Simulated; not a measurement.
TaSi2: several calculations on one system

### Relaxation

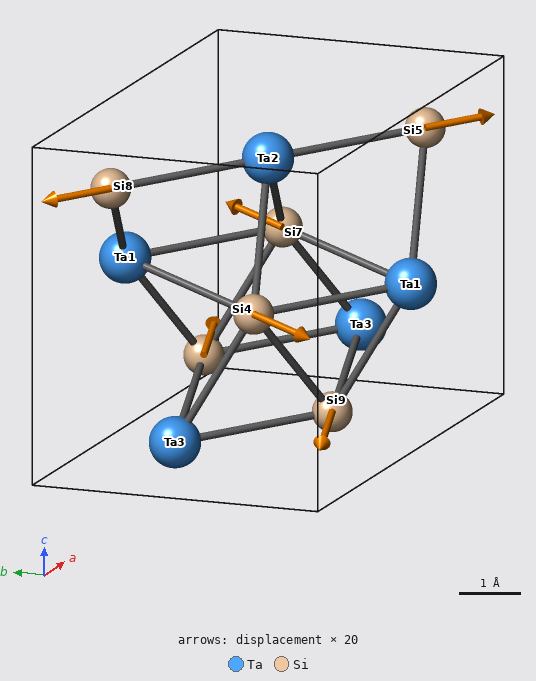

This is a relaxation of crystalline TaSi2 (set up in P6_222) (coarse preliminary run). The starting structure is drawn; orange arrows show the displacements (the part carried along by the change of the cell is left out), 20 times their true length.

The picture is a ball-and-stick view of the cell of the calculation, seen from a free direction.

Computed with DFT PBE, scalar-relativistic, plane waves, PAW.

Input
```yaml
crystal:
  lattice:
    - [4.7799993808, 0.0, 0.0]
    - [-2.3899996904, 4.1396008938, 0.0]
    - [0.0, 0.0, 6.564]
  atoms:
    - { symbol: Ta, position: [0.5, 0.0, 0.5] }
    - { symbol: Ta, position: [0.5, 0.5, 0.8333333333] }
    - { symbol: Ta, position: [0.0, 0.5, 0.1666666667] }
    - { symbol: Si, position: [0.16665, 0.3333, 0.5] }
    - { symbol: Si, position: [0.83335, 0.16665, 0.8333333333] }
    - { symbol: Si, position: [0.6667, 0.83335, 0.1666666667] }
    - { symbol: Si, position: [0.83335, 0.6667, 0.5] }
    - { symbol: Si, position: [0.16665, 0.83335, 0.8333333333] }
    - { symbol: Si, position: [0.3333, 0.16665, 0.1666666667] }
basis:
  ecutwfc: 420
kpoints:
  mp_grid: { grid: [6, 6, 4] }
hamiltonian:
  xc: pbe
scf:
  occupations: { method: gaussian, width: 0.1 }
output:
  forces: true
  stress: true
  eigenvalues: true
relax:
  adjacent_minimum: "off"
  f_tol: 0.05
  max_steps: 80
  cell: { stress_tol: 0.5 }
```

Command:
```bash
dft run input.yaml --threads 1 --pin off --max-ram 2560MiB --backend cpu --events-out ev --progress --plain --runs-dir out
```

Q: Atoms of which element are displaced furthest, and by how much?

A: Silicon: up to 0.061 Å, against 0.000 Å for tantalum.

Q: Describe the change and its energy.

A: The largest moves relative to the cell, 0.061 Å, are those of Si4, Si5, Si6, Si7, Si8 and Si9. Si5 goes along [1 −1 0]. Ta stays in place. Cell: a = b 4.780 → 4.804 Å (+0.5 %), c 6.564 → 6.608 Å (+0.7 %). Volume +1.7 %. Some distances before and after: Si4–Si7 2.759 → 2.651 Å, Ta1–Si4 2.760 → 2.835 Å, Ta1–Si5 2.587 → 2.620 Å, Ta1–Ta2 3.240 → 3.259 Å. The space group stays P6_222 (No. 180). Over 2 accepted moves (3 points after the start) the energy falls by 18.3 meV per atom. The largest force component goes from 0.76 to 0.0042 eV/Å. The pressure goes from 3.54 to −0.24 GPa. The SCF was repeated once at an unchanged geometry on a basis and grid sized afresh for the cell, which shifted the energy by 0.1 meV per atom at most.

### Relaxation

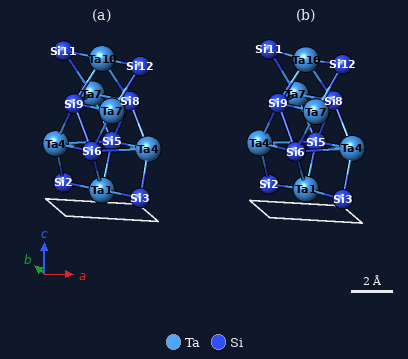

The structure of a slab of composition TaSi$_{2}$ (cut from the P6_222 phase) before (left) and after (right) a relaxation, at one scale.

The picture is a ball-and-stick view of the cell of the calculation, outlined in the plane, without the vacuum, seen slightly off an axis.

Case: (0 0 1) slab, atoms relaxed. The slab is the (0 0 1) face of TaSi2.

All numbers below come from an electronic-structure code, DFT PBE, scalar-relativistic, plane waves, PAW.

Input file:
```yaml
crystal:
  lattice:
    - [4.8057072837, 0.0, 0.0]
    - [-2.4028536419, 4.1618645909, 0.0]
    - [0.0, 0.0, 21.5973471112]
  atoms:
    - { symbol: Ta, position: [0.5, 0.5, 0.3472648729] }
    - { symbol: Si, position: [0.1589210463, 0.8410789537, 0.3472648729] }
    - { symbol: Si, position: [0.8410789537, 0.1589210463, 0.3472648729] }
    - { symbol: Ta, position: [0.0, 0.5, 0.449088291] }
    - { symbol: Si, position: [0.6821579074, 0.8410789537, 0.449088291] }
    - { symbol: Si, position: [0.3178420926, 0.1589210463, 0.449088291] }
    - { symbol: Ta, position: [0.5, 0.0, 0.550911709] }
    - { symbol: Si, position: [0.8410789537, 0.6821579074, 0.550911709] }
    - { symbol: Si, position: [0.1589210463, 0.3178420926, 0.550911709] }
    - { symbol: Ta, position: [0.5, 0.5, 0.6527351271] }
    - { symbol: Si, position: [0.1589210463, 0.8410789537, 0.6527351271] }
    - { symbol: Si, position: [0.8410789537, 0.1589210463, 0.6527351271] }
basis:
  ecutwfc: 420
kpoints:
  mp_grid: { grid: [9, 9, 1] }
hamiltonian:
  xc: pbe
scf:
  occupations: { method: gaussian, width: 0.1 }
output:
  forces: true
  eigenvalues: true
  write_density: true
  write_potential: true
  elf: true
  volumetric_format: npy
relax:
  adjacent_minimum: "off"
  f_tol: 0.02
  max_steps: 60
efield:
  axis: 3
  dipole_correction: true
  ramp_width: 0.04
```

Launched with:
```bash
dft run input.yaml --threads 1 --pin off --max-ram 2560MiB --backend cpu --events-out ev --progress --plain --runs-dir out
```

> Describe what moved and what it gained.

Over 5 accepted moves (6 points after the start) the energy falls by 0.276 eV per cell of the calculation. Largest force component: 1.2 eV/Å at the start, 0.011 eV/Å at the end. 1 step only repeated the SCF at the same geometry. The largest moves relative to the structure's centre, 0.14 Å, are those of Si2, Si3, Si11 and Si12. Si12 goes at 54° to the normal (+c side). Largest moves by element: Si 0.14 Å, Ta 0.06 Å. The cell stays as it was. Near-neighbour distances that change, for instance: Si11–Si12 2.646 → 2.874 Å, Ta10–Si11 2.839 → 2.728 Å, Si2–Si6 2.566 → 2.657 Å, Si8–Ta10 2.618 → 2.545 Å. Among the angles between lasting bonds that change: Si8–Si11–Ta10 105.5° → 100.2°, Ta7–Si11–Ta10 122.8° → 117.6°, Ta10–Si11–Ta10 122.3° → 118.0°. The run took 25 min on 1 thread of Intel(R) Xeon(R) Processor @ 2.50GHz (Skylake/Cascade Lake), with other jobs on the host, peak memory 1.1 GiB.

### A change

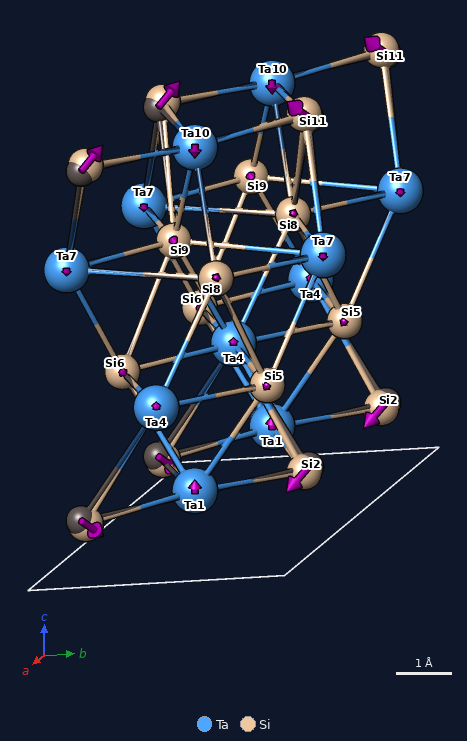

A (0 0 1) slab of TaSi$_{2}$ as cut from the relaxed bulk, drawn pale, and a changed version of it, drawn solid. The purple arrows show how the atoms are displaced, magnified 5 times. Style: ball-and-stick. Shown: the 2 × 1 repeat of the cell, outlined in the plane, without the vacuum, slightly off an axis.

All numbers below come from an electronic-structure code, DFT PBE, scalar-relativistic, plane waves, PAW. Settings: plane-wave cutoff 420 eV; occupations gaussian; smearing width 0.1 eV; no spin polarisation. The k-mesh is chosen for each cell (9×9×6, 9×9×1).

> What was done to the structure, and with what result?

The atoms of the slab are relaxed at the bulk's in-plane cell. The surface energy (mean of the two faces) falls from 2.44 to 2.33 J/m². The top spacing, between the TaSi2 and TaSi2 planes, goes from 2.20 to 2.23 Å (+1.4 %), the bottom one (TaSi2 to TaSi2) from 2.20 to 2.23 Å (+1.4 %). The top plane rumples by 0.14 Å. The cell stays as it was. The largest moves relative to the structure's centre, 0.14 Å, are those of Si atoms. By element the largest moves are Si 0.14 Å, Ta 0.06 Å. Among the bonded contacts that change: Si–Si 2.646 → 2.634 to 2.874 Å, Si–Ta 2.839 → 2.728 to 2.846 Å, Si–Si 2.566 → 2.586 to 2.657 Å, Si–Ta 2.618 → 2.545 to 2.683 Å.
